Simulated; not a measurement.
**Energy of Ge along a shift of atoms along one path**

System: Ge (C2, 8 atoms in the cell).
Method: DFT PBE, scalar-relativistic, plane waves, PAW, no spin polarisation.

The 6 runs differ only in the geometry, by a shift of atoms along one path in a fixed cell. The shift s is measured from run 4: Ge1 moves along the Cartesian direction (−1.00, 0.00, 0.00), and Ge2, Ge3, Ge4, Ge5, Ge6, Ge7 and Ge8 with it in fixed proportion. The structure derives from a Materials Project entry.

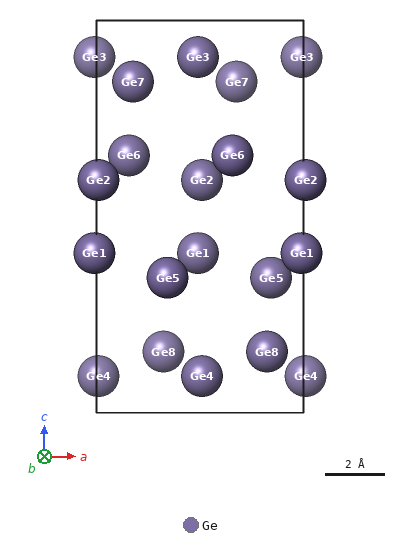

Figure 1. The structure of run 4 (spheres-only view of the cell 2 times as large as that of the calculation, set on its symmetry axes, along the b axis; atoms are numbered from 1 in the order of the input).

### Input of run 4
```yaml
crystal:
  lattice:
    - [4.0658733778, 0.0, 0.0]
    - [-2.0329366889, 3.5211496337, 0.0]
    - [0.0, 0.0, 13.336334622]
  atoms:
    - { symbol: Ge, position: [-0.0856887668, -0.0193806702, 0.4067747484] }
    - { symbol: Ge, position: [-0.0663080965, 0.0193806702, 0.5932252516] }
    - { symbol: Ge, position: [0.0663080965, -0.0193806702, 0.9067747484] }
    - { symbol: Ge, position: [0.0856887668, 0.0193806702, 0.0932252516] }
    - { symbol: Ge, position: [0.2725398349, 0.6862057397, 0.3442031026] }
    - { symbol: Ge, position: [0.5863340951, 0.3137942603, 0.6557968974] }
    - { symbol: Ge, position: [0.7469992382, 0.3528724064, 0.8442031026] }
    - { symbol: Ge, position: [0.3941268318, 0.6471275936, 0.1557968974] }
basis:
  ecutwfc: 420
kpoints:
  mp_grid: { grid: [12, 12, 4] }
hamiltonian:
  xc: pbe
scf:
  occupations: { method: gaussian, width: 0.15 }
output:
  forces: true
  stress: true
  eigenvalues: true
```

Command:
```bash
dft run input.yaml --threads 4 --pin off --max-ram 8192MiB --backend cpu --events-out ev --progress --plain --runs-dir out
```

Run 3 differs from it as follows:
```diff
-    - { symbol: Ge, position: [-0.0856887668, -0.0193806702, 0.4067747484] }
-    - { symbol: Ge, position: [-0.0663080965, 0.0193806702, 0.5932252516] }
-    - { symbol: Ge, position: [0.0663080965, -0.0193806702, 0.9067747484] }
-    - { symbol: Ge, position: [0.0856887668, 0.0193806702, 0.0932252516] }
-    - { symbol: Ge, position: [0.2725398349, 0.6862057397, 0.3442031026] }
-    - { symbol: Ge, position: [0.5863340951, 0.3137942603, 0.6557968974] }
-    - { symbol: Ge, position: [0.7469992382, 0.3528724064, 0.8442031026] }
-    - { symbol: Ge, position: [0.3941268318, 0.6471275936, 0.1557968974] }
+    - { symbol: Ge, position: [-0.0603559562, -0.0193806702, 0.4067747484] }
+    - { symbol: Ge, position: [-0.040975286, 0.0193806702, 0.5932252516] }
+    - { symbol: Ge, position: [0.040975286, -0.0193806702, 0.9067747484] }
+    - { symbol: Ge, position: [0.0603559562, 0.0193806702, 0.0932252516] }
+    - { symbol: Ge, position: [0.2960608465, 0.6862057397, 0.3442031026] }
+    - { symbol: Ge, position: [0.6098551068, 0.3137942603, 0.6557968974] }
+    - { symbol: Ge, position: [0.7234782265, 0.3528724064, 0.8442031026] }
+    - { symbol: Ge, position: [0.3706058201, 0.6471275936, 0.1557968974] }
```

### Results, with one run withheld

| run | shift s of Ge1 (Å) | free energy per atom, from the lowest run given (meV) | pressure (GPa) | force along the path (eV/Å) |
| --- | --- | --- | --- | --- |
| 1 | −0.3090 | 0.00 | 0.52 | 0.000 |
| 2 | −0.2060 | 2.97 | 0.50 | −0.464 |
| 3 | −0.1030 | ? | ? | ? |
| 4 | 0.0000 | 27.68 | 0.39 | −1.475 |
| 5 | 0.1030 | 50.05 | 0.35 | −1.997 |
| 6 | 0.2060 | 78.84 | 0.36 | −2.459 |

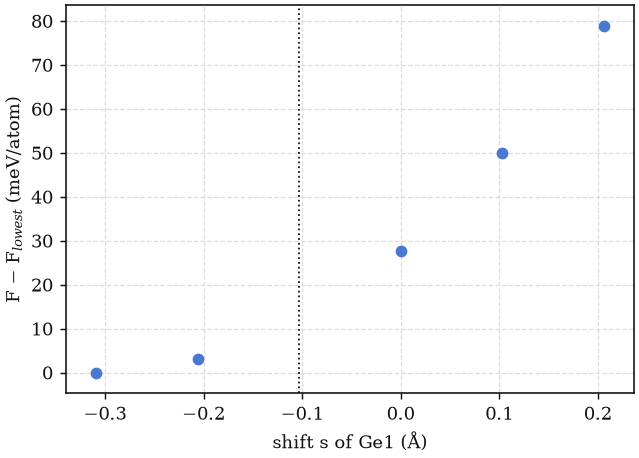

Figure 2. Free energy per atom of the runs given; the dotted line marks run 3.

Estimate the energy of run 3 from the others.

A cubic polynomial in the coordinate, fitted to the 5 runs given, misses them by at most 0.09 meV per atom. With x = s + 0.0412, it reads F = 20.732 + 158.04 x + 306.87 x² + 20.725 x³ (meV per atom). At run 3 it gives 12.13 meV per atom, and the run itself gives 12.06. The slope of the fit gives a force −dF/ds of −0.963 eV/Å along the path (summed over the atoms that move), and the printed forces give −0.954 eV/Å. The fit has its minimum at s = −0.3058 Å.

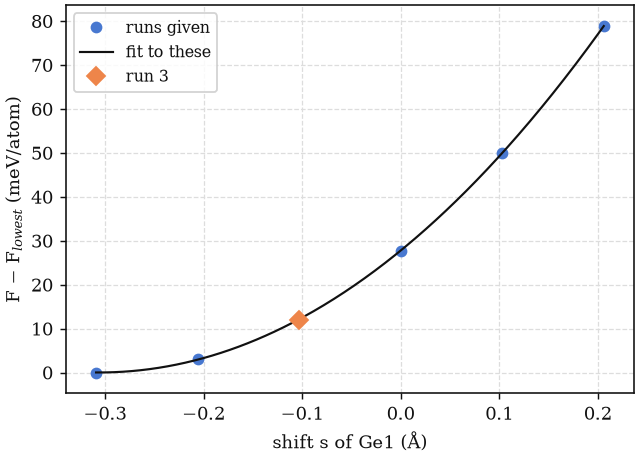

Figure 3. The fit and the withheld run.

### Output, shortened to warnings, some set-up lines, iterations and results (run 3)
```
Basis set: ecut = 420 eV, 3693 PW (Γ), exchange–correlation on 60×60×180 points (8 copies of the dense FFT grid, shifted against one another)
Symmetry: 2 space group operations
k-points: 164 of 576 (time reversal used)
Initial density: superposition of atomic densities (neutral atoms: chi_scale 0, normalization atom), corrected by the library's trained network
[...]
SCF iter   1: F=—  HF=-34359.328498 eV  |F-HF|=—  |Δ(HF+E_count)|=         —  Δρ=1.47e-3  dr2=5.61e-3  ethr=1.77e-3  ⟨swp⟩=5.5  Hψ=38991  notcnv=0  defer=1
SCF iter   2: F=—  HF=-34359.328007 eV  |F-HF|=—  |Δ(HF+E_count)|=   4.90e-4  Δρ=1.40e-3  dr2=4.23e-3  ethr=5.01e-6  ⟨swp⟩=2.0  Hψ=22153  notcnv=0  defer=1
SCF iter   3: F=—  HF=-34359.325687 eV  |F-HF|=—  |Δ(HF+E_count)|=   2.32e-3  Δρ=3.64e-4  dr2=1.22e-3  ethr=3.78e-6  ⟨swp⟩=2.0  Hψ=19564  notcnv=0  defer=1
SCF iter   4: F=—  HF=-34359.325391 eV  |F-HF|=—  |Δ(HF+E_count)|=   2.96e-4  Δρ=1.38e-4  dr2=1.62e-4  ethr=1.08e-6  ⟨swp⟩=3.0  Hψ=19683  notcnv=0  defer=1
SCF iter   5: F=—  HF=-34359.325344 eV  |F-HF|=—  |Δ(HF+E_count)|=   4.74e-5  Δρ=3.84e-5  dr2=3.35e-6  ethr=1.45e-7  ⟨swp⟩=2.6  Hψ=18887  notcnv=0  defer=1
SCF iter   6: F=—  HF=-34359.325364 eV  |F-HF|=—  |Δ(HF+E_count)|=   2.04e-5  Δρ=1.03e-5  dr2=2.69e-7  ethr=2.99e-9  ⟨swp⟩=2.0  Hψ=18958  notcnv=0  defer=1
SCF iter   7: F=-34359.325364 eV  HF=-34359.325364 eV  |F-HF|=4.15e-8  |Δ(HF+E_count)|=   1.02e-7  Δρ=3.93e-6  dr2=2.24e-8  ethr=8.93e-11  ⟨swp⟩=8.2  Hψ=49326  notcnv=0
SCF 1 converged in 7 iterations: F = -34359.325364 eV  dr2 = 2.24e-8
SCF converged after 7 iterations
Free energy (F): -34359.325364 eV
Harris-Foulkes:  -34359.325364 eV  (|F-HF|=4.15e-8)
Internal energy: -34359.319506 eV  (E = F + TS)
E sigma→0 (E₀):  -34359.322435 eV
Entropy (-TS):   -0.005858 eV (-0.732 meV/atom)
Fermi energy:    8.012122 eV
--- Per-component energies (eV) ---
  E_band       = -1262.828555
  E_kinetic    = 886.979198
  E_local      = -20075.906318  (includes V_loc(G=0)·N_el)
  E_nonlocal   = 3345.112828
  E_hartree    = 8796.849618
  E_xc         = -602.367681
  E_vxc        = -513.838501  (∫ρ·V_xc dr)
  E_paw        = -16156.437827  (= ΣΔE_a)
  E_vpaw       = -2498.859637  (= ΣTr[D̂ρ^β])
  E_aug_tail   = 0.002375  (compensation charges beyond the density's cutoff)
  E_ewald      = -10553.551699
  E_smearing   = -0.005858  (= −TS)
  E_closure    = -0.000000  (closes the sum)
  Σ components = -34359.325364   (vs F -34359.325364, Δ=0.00e0)
--- Forces (eV/Å), atoms counted from 1 ---
  atom   1  Ge     0.15111056     1.19504825     0.13166265
  atom   2  Ge     0.15111056    -1.19504825    -0.13166265
  atom   3  Ge    -0.10611016     1.55844655     0.15314603
  atom   4  Ge    -0.10611016    -1.55844655    -0.15314603
  atom   5  Ge     0.09593770    -1.22205019    -0.24650180
  atom   6  Ge     0.09593770     1.22205019     0.24650180
  atom   7  Ge    -0.14093827    -1.56153888    -0.26983385
  atom   8  Ge    -0.14093827     1.56153888     0.26983385
  max |Σ_I F_I| component: 3.56e-7 eV/Å
--- Stress (GPa, compression-positive) ---
        0.381701       0.000000       0.000000
        0.000000       1.081611       2.223716
        0.000000       2.223716      -0.114084
  P = ⅓ Tr σ = 0.4497 GPa (4.497 kbar)
```

Cost: 6 timed runs behind this (PBE single point; inputs of 8 atoms) took 18 to 27 s of wall time each (median 27 s), on 4 threads of Intel Xeon Platinum 8488C (Sapphire Rapids). The hosts were shared, so the times are rough. The program was a development build.
